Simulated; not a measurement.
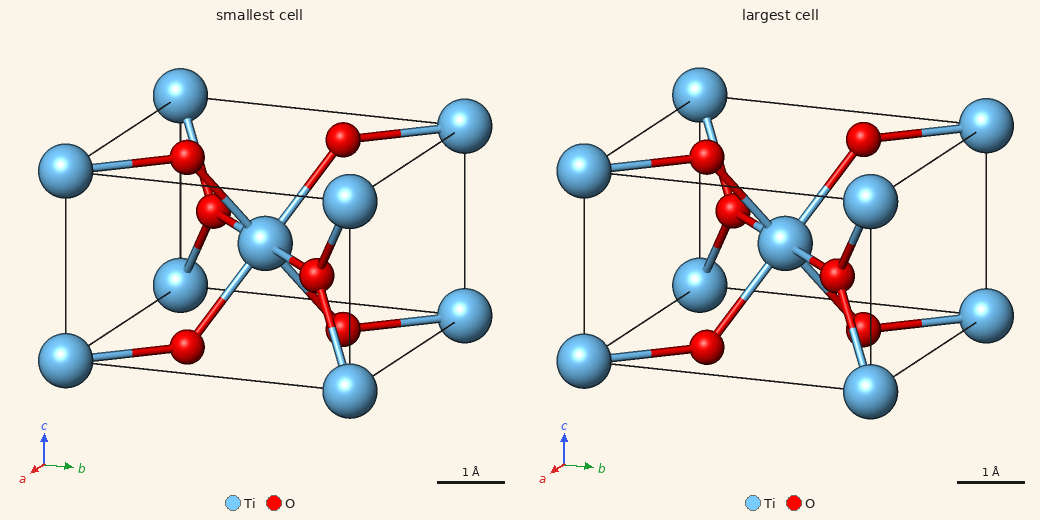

TiO₂, rutile, space group P4₂/mnm (No. 136), relaxed (cell and atoms, zero pressure) with four choices of dispersion term on top of PBE; the smallest and the largest of the relaxed conventional cells are drawn to one scale (sticks follow a distance rule). The start was a structure listed in the Materials Project.

Alike in all runs: unnamed code; functional PBE; potentials built-in PAW; cutoff 420 eV; k mesh 6 × 6 × 9 on the run's cell of 6 atoms; occupations fermi-dirac, width 0.05 eV; no spin polarisation; no spin-orbit coupling.

| level | volume (Å³/atom) | a (Å) | c (Å) | gap (eV) |
| --- | --- | --- | --- | --- |
| D4 | 10.45 | 4.607 | 2.955 | 1.87 |
| D3(BJ)-ATM | 10.48 | 4.613 | 2.956 | 1.87 |
| D3(BJ) | ? | ? | ? | ? |
| none | 10.65 | 4.643 | 2.964 | 1.86 |

**What does D3(BJ) give?**

Volume 10.45 Å³/atom; a 4.608 Å; c 2.954 Å; gap 1.87 eV. That is level with D4 in volume.

**Order the levels by the relaxed volume, smallest first.**

D4 and D3(BJ) (10.45 Å³/atom), D3(BJ)-ATM (10.48 Å³/atom), none (10.65 Å³/atom). Rows within a few tenths of a per cent can't be told apart.

Gaps are the least found among the computed k-points; where the band edges lie elsewhere, the true gap is smaller, at times by an eV.

Caveat: the plane-wave basis is chosen anew once the cell has moved, so the energies of steps on either side of that aren't comparable; semilocal functionals give gaps below the measured ones.

Timing: 4 timed runs behind this (inputs of 6 atoms) needed 14 to 26 s of wall time each, on 2 threads of Arm Neoverse V1. Of these: PBE+D3(BJ) cell relaxation, 14 s; PBE+D4 cell relaxation, 21 s; PBE cell relaxation, 24 s. Launch command: `dft run input.yaml --threads 2 --pin off --max-ram 5632MiB --backend cpu --events-out ev --progress --plain --runs-dir out`. Each time covers all that its run computed. The hosts were shared, so the times are rough. The program was a development build.
